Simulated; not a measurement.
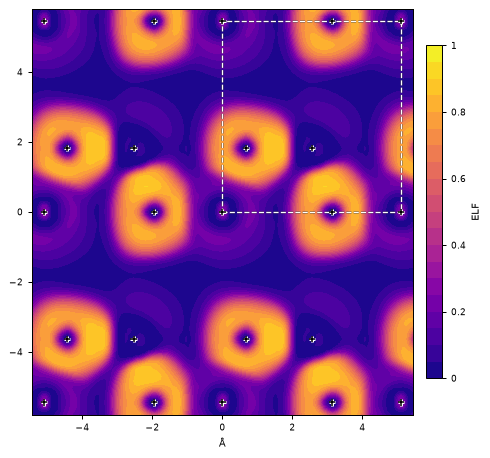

The ELF on a plane through atoms (crosses mark nuclei in the plane).

Theory: Kohn-Sham DFT of a periodic cell, r2SCAN, built-in PAW.

Candidates:
A. SnPt, a = 3.92 Å, b = 3.92 Å, c = 5.28 Å, α = 90.00°, β = 90.00°, γ = 120.00°. Space group P6₃/mmc; computed pressure about 30 GPa in this cell.
B. AlGaN$_{2}$, a = 3.15 Å, b = 3.15 Å, c = 5.10 Å, α = 90.00°, β = 90.00°, γ = 120.00°. Space group P3m1; a structure from a database of computed crystals, not necessarily the ambient phase.

Which candidate gave the map?

Candidate B: AlGaN$_{2}$ on the (110) plane of the conventional cell, which holds Ga, Al and N. Al–N (1.89 Å): the ELF peaks at about 0.90 in the valence shell of N, 0.7 Å from its nucleus, and is about 0.90 at the midpoint. Ga–N (1.93 Å): the ELF peaks at about 0.85 in the valence shell of N, 0.7 Å from its nucleus, and is about 0.50 at the midpoint.

Wall times with 4 atoms in the input: r2SCAN single point, 6.3 s; r2SCAN cell relaxation, 32 s. They ran on 2 threads of Arm Neoverse V2. The times give a sense of scale, and aren't a controlled comparison. The hosts were shared, and the program was a development build.
